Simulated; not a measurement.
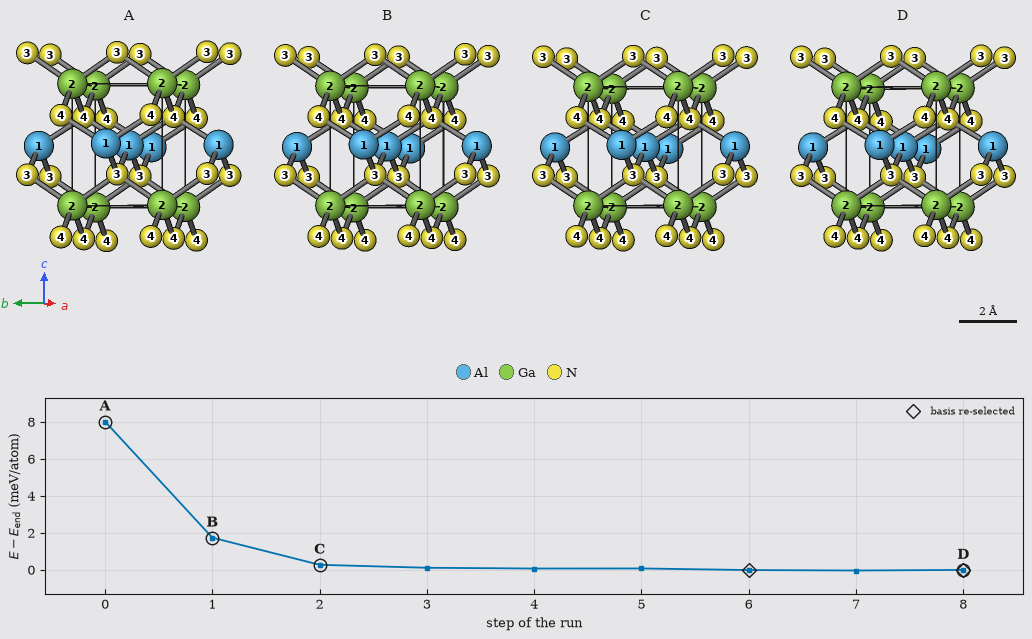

Frames of a relaxation of a crystal of AlGaN$_{2}$ (set up in Pmm2), marked on the history of the run. A ball-and-stick model of the cell of the calculation, reduced to other axes, seen from a free direction. Lengths and directions refer to the drawn axes.

Case: uniaxial strain along a of +6.0 %; b, c and atoms relaxed.

Theory: DFT LDA, scalar-relativistic, plane waves, PAW. Set-up: plane-wave cutoff 420 eV; k-point mesh 8 × 8 × 6; occupations gaussian; smearing width 0.02 eV; no spin polarisation; cell relaxed at fixed a, angles; force threshold 0.008 eV/Å; at most 40 steps.

Describe the path.

Answer. The atom that moves furthest relative to the cell is N4 (0.007 Å along −c). By element the largest moves are N 0.007 Å, Ga 0.005 Å, Al 0.005 Å. The volume changes by −0.4 %, with a 3.069 → 3.139 Å (+2.3 %), b unchanged at 3.302 Å, c 4.319 → 4.206 Å (−2.6 %). Some distances before and after: Ga2–N3 1.985 → 1.965 Å, Al1–N4 1.936 → 1.917 Å, Al1–N3 1.862 → 1.880 Å, Ga2–N4 1.917 → 1.935 Å. Bond angles that change, for instance: Al1–N3–Al1 111.0° → 113.2°, N3–Al1–N3 111.0° → 113.2°, N4–Ga2–N4 106.3° → 108.4°. The space group stays Pmm2 (No. 25). Over 6 accepted moves (8 points after the start) the energy falls by 8.0 meV per atom. The largest force component goes from 0.31 to under 0.0001 eV/Å. Pressure: −5.07 GPa at the start and −5.29 GPa at the end. At 2 points the geometry stayed and the basis and grid were re-selected for the new cell (energy shift of 0.1 meV per atom at most each time). Cost: 45 s on 1 thread of Intel(R) Xeon(R) 6975P-C (Granite Rapids), with other jobs on the host, peak memory 0.41 GiB. Energy changes below include the shifts from bases selected anew. From step 0 to 1: energy −6.3 meV per atom. From step 1 to 2: volume −0.3 %, energy −1.5 meV per atom. From step 2 to 8: energy −0.3 meV per atom.

| step | E − E(0), meV/atom | largest force component, eV/Å | pressure, GPa | volume, Å³/atom | note |
| --- | --- | --- | --- | --- | --- |
| 0 | 0.00 | 0.3072 | -5.07 | 10.940 |  |
| 1 | -6.28 | 0.2496 | -5.45 | 10.936 |  |
| 2 | -7.74 | 0.1031 | -5.19 | 10.900 |  |
| 3 | -7.91 | 0.0300 | -5.45 | 10.909 |  |
| 4 | -7.95 | 0.0130 | -5.30 | 10.901 |  |
| 5 | -7.94 | 0.0019 | -5.33 | 10.902 |  |
| 6 | -8.03 | 0.0026 | -5.32 | 10.902 | same geometry, new basis |
| 7 | -8.05 | 0.0001 | -5.29 | 10.899 |  |
| 8 | -8.02 | 0.0001 | -5.29 | 10.899 | same geometry, new basis |
